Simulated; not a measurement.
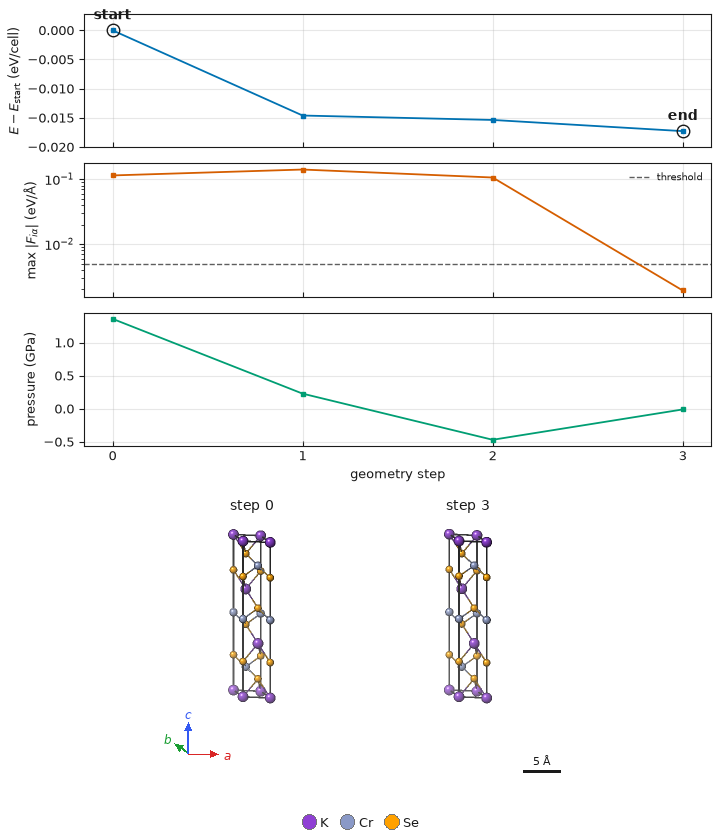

First and last geometry of a relaxation of solid KCrSe2 (set up in R-3m), with the history of the run. The picture is a ball-and-stick view of the conventional cell (3 times the calculation's cell), seen slightly off an axis. Lengths and directions refer to the drawn axes.

These are results of DFT PBE, scalar-relativistic, plane waves, PAW, not measurements.

The input:
```yaml
crystal:
  lattice:
    - [1.9007360694, 1.0973904813, 7.3922001681]
    - [-1.9007360694, 1.0973904813, 7.3922001681]
    - [0.0, -2.1947809627, 7.3922001681]
  atoms:
    - { symbol: K, position: [0.0, 0.0, 0.0] }
    - { symbol: Cr, position: [0.5, 0.5, 0.5], spin: 3.18 }
    - { symbol: Se, position: [0.77277, 0.77277, 0.77277] }
    - { symbol: Se, position: [0.22723, 0.22723, 0.22723] }
basis:
  ecutwfc: 420
kpoints:
  mp_grid: { grid: [9, 9, 9] }
hamiltonian:
  xc: pbe
scf:
  occupations: { method: gaussian, width: 0.02 }
output:
  forces: true
  stress: true
  eigenvalues: true
  populations: true
magnetization:
  spin_polarized: true
relax:
  adjacent_minimum: "off"
  f_tol: 0.005
  max_steps: 80
  cell: { stress_tol: 0.05 }
```

Question: What do the curves and the structures tell?

Answer: The largest moves relative to the cell, 0.027 Å, are those of Se3 and Se4. Se3 goes along +c. Cr and K stay in place. The drawn cell changes as follows: a = b 3.801 → 3.859 Å (+1.5 %), c 22.177 → 22.209 Å (+0.1 %); the volume changes by +3.2 %. Near-neighbour distances that change, for instance: K1–Se3 3.218 → 3.263 Å, Cr2–Se3 2.573 → 2.589 Å. The space group stays R-3m (No. 166). The energy falls by 17.3 meV per cell of the calculation in 3 geometry steps. The largest force component goes from 0.11 to 0.0019 eV/Å. Pressure: 1.36 GPa at the start and −0.01 GPa at the end.

```json
{"step": "0", "E − E(0), meV/atom": "0.00", "largest force component, eV/Å": "0.1144", "pressure, GPa": "1.36", "volume, Å³/atom": "23.129"}
{"step": "1", "E − E(0), meV/atom": "-3.65", "largest force component, eV/Å": "0.1410", "pressure, GPa": "0.23", "volume, Å³/atom": "23.871"}
{"step": "2", "E − E(0), meV/atom": "-3.84", "largest force component, eV/Å": "0.1063", "pressure, GPa": "-0.47", "volume, Å³/atom": "24.019"}
{"step": "3", "E − E(0), meV/atom": "-4.32", "largest force component, eV/Å": "0.0019", "pressure, GPa": "-0.01", "volume, Å³/atom": "23.871"}
```
